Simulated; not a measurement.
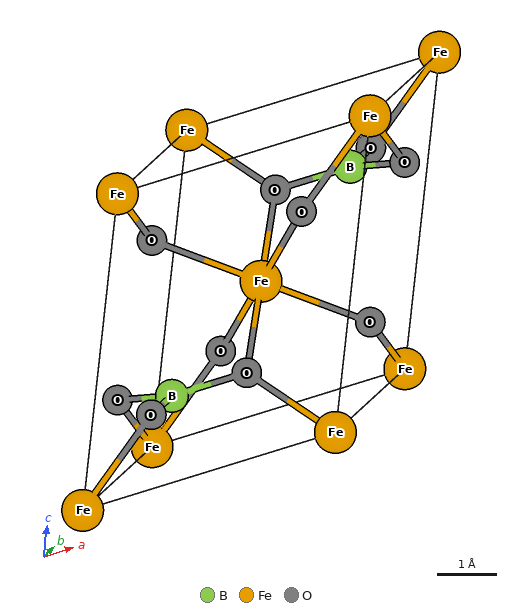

This ball-and-stick model is shown slightly off an axis. The cell (the run's own, in a reduced setting) is drawn as a box.

```xyz
10
Lattice="-2.3225 -4.0228 0.0001 -4.6452 0.0000 0.0001 -2.3225 -1.3409 -4.8659" Properties=species:S:1:pos:R:3 pbc="T T T"
B    -2.3234   -1.3372   -1.2140
B    -6.9685   -4.0192   -3.6465
Fe   -4.6459   -5.3600   -4.8631
Fe   -4.6459   -2.6782   -2.4302
O    -5.5921   -1.3371   -1.2137
O    -5.3341   -4.1678   -1.2137
O    -3.0118   -2.5291   -1.2138
O    -3.6999   -4.0192   -3.6469
O    -3.9578   -1.1885   -3.6468
O    -6.2802   -2.8272   -3.6467
```

All computed values are from DFT, PAW plane waves, r2SCAN+U. Settings: plane-wave cutoff 500 eV, k-points about 0.33 Å⁻¹ apart, Fermi-Dirac smearing of 0.012 eV, U_eff = 6.90 eV on Fe d, collinear spins.

Question: Give the magnetic order and the moments.

Answer: In the lowest state found: antiferromagnetic (within this cell). Site moments: 1 Fe +4.2 μB and 1 Fe −4.2 μB. The net spin moment of the whole cell is 0.0 μB.

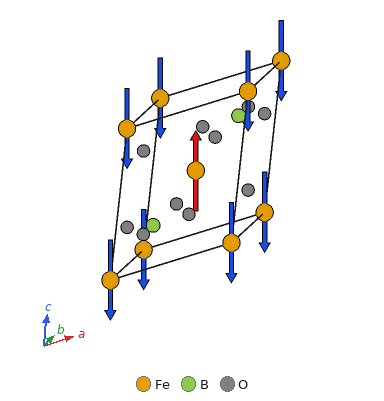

Arrows are the site magnetic moments above 0.25 μB (those induced on non-metal atoms are left out); longer means larger, and red and blue are up and down (without spin-orbit coupling the axis itself is arbitrary).

Its origin is a structure as deposited in the Crystallography Open Database, scaled to 97.4 % of the listed volume. The geometry was optimised with DFT, PAW plane waves, r2SCAN+U.

Cost: the run behind this (10 atoms in its input) took 10 min on 2 threads (processor not recorded). The command was `dft run input.yaml --threads 2 --pin off --max-ram 4096MiB --backend cpu --events-out ev --progress --plain --runs-dir out`. The program was a development build.
